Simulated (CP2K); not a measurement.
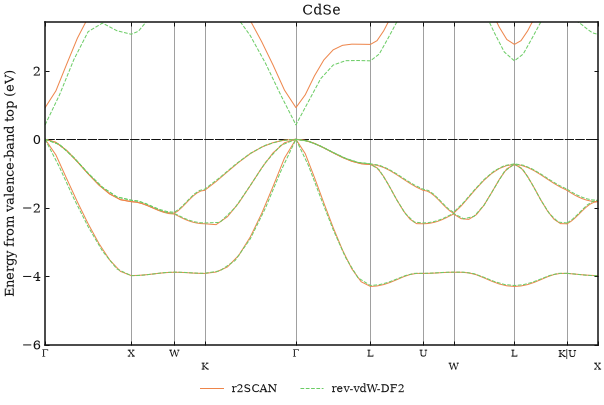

Band structures of zincblende CdSe, space group F-43m (No. 216), 2 atoms in the primitive cell (cubic a = 6.141 Å), by two methods on the same cell. Each is counted from its own valence-band top.

### What changes from one method to the other?

r2SCAN gives a gap of 0.93 eV along the path and rev-vdW-DF2 gives a gap of 0.42 eV along the path.

Settings. r2SCAN: POTENTIAL_UZH Cd GTH-SCAN-q12, Se GTH-SCAN-q6; TZVP-MOLOPT-SCAN-GTH basis, no spin polarisation, no spin-orbit coupling, 8×8×8 k mesh, Fermi-Dirac smearing of 0.026 eV (CP2K). rev-vdW-DF2: POTENTIAL_UZH Cd GTH-PBE-q12, Se GTH-PBE-q6; TZVP-MOLOPT-PBE-GTH basis, no spin polarisation, no spin-orbit coupling, 8×8×8 k mesh, Fermi-Dirac smearing of 0.05 eV (CP2K 2026.2).

Bands are joined in order of energy. The basis of atomic orbitals isn't converged, which shifts gaps and empty levels. Spin-orbit coupling is left out, which matters for Se. LDA, GGA and most meta-GGA functionals understate gaps. The usual form of CdSe is wurtzite, though both occur. rev-vdW-DF2: the potentials were made for another functional.

Wall-clock times with 2 atoms in the input: rev-vdW-DF2 band structure, 26 s; r2SCAN band structure, 57 s. They ran on one thread of Arm Neoverse V2. Launch command: `OMP_NUM_THREADS=1 cp2k.psmp -i cdse_bands.inp -o cdse_bands.out`. This isn't a like-for-like benchmark. The hosts were shared with other jobs, which can slow a run.
